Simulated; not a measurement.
The calculation's input:

```
crystal:
  lattice:
    - [-1.9196274528, 1.9196274528, 5.776542931]
    - [1.9196274528, -1.9196274528, 5.776542931]
    - [1.9196274528, 1.9196274528, -5.776542931]
  atoms:
    - { symbol: Zr, position: [0.0, 0.0, 0.0] }
    - { symbol: Zr, position: [0.75, 0.25, 0.5] }
    - { symbol: O, position: [0.7986006751, 0.7986006751, 0.0] }
    - { symbol: O, position: [0.2013993249, 0.2013993249, 0.0] }
    - { symbol: O, position: [0.9513993249, 0.4513993249, 0.5] }
    - { symbol: O, position: [0.5486006751, 0.0486006751, 0.5] }
basis:
  ecutwfc: 520.0
kpoints:
  mp_grid: { grid: [8, 8, 8] }
hamiltonian:
  xc: pbesol
  pseudopotentials: { kind: paw }
scf:
  occupations: { method: gaussian, width: 0.05 }
output:
  forces: true
  stress: true
  eigenvalues: true
  write_density: true
  write_potential: true
  elf: true
  volumetric_format: npy
```

Run with:

```sh
dft run input.yaml --threads 2 --pin off --max-ram 4096MiB --backend cpu --events-out ev --progress --plain --runs-dir out
```

Below, planes, directions and counts refer to the conventional cell (a = 3.84 Å, b = 3.84 Å, c = 11.55 Å, α = 90.00°, β = 90.00°, γ = 90.00°).

Space group I4₁/amd; a structure from a database of computed crystals, not necessarily the ambient phase; changed on purpose from its base cell (shift of O3 along [0 0 1], its symmetry partners moved alike: +0.000 A in the relaxed cell; c/a of the conventional cell at fixed volume 3.0092); not relaxed (largest force 1.2 eV/Å); computed pressure about 3 GPa in this cell.

The calculation used DFT PBEsol, scalar-relativistic, plane waves, PAW.

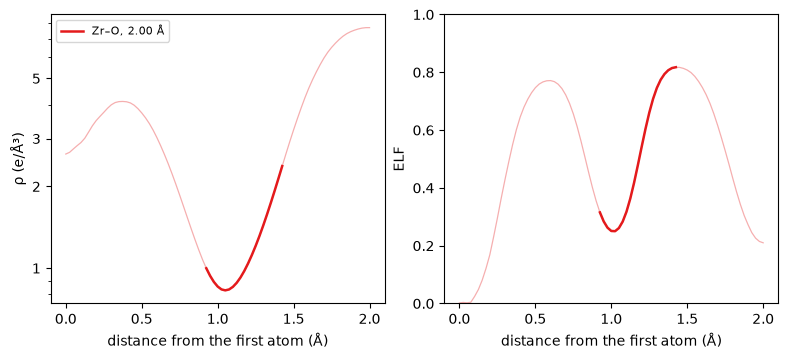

ZrO2. Valence charge density (pseudo) and ELF along straight lines between neighbouring atoms. Thin, pale parts lie inside the atomic spheres.

In a PAW calculation such maps are meaningful between the atoms, not at the nuclei.

What can be read from the curves?

Zr–O (2.00 Å): ρ is about 0.86 e/Å³ halfway; the ELF peaks at about 0.80 in the valence shell of O, 0.6 Å from its nucleus, and drops to about 0.25 between the two atoms; no localised pair shows between them.

The PBEsol single point behind this (6 atoms in its input) took 15 s (wall time) on 2 threads of Arm Neoverse N1, with a peak memory of 0.51 GiB. The host was shared, and the program was a development build.
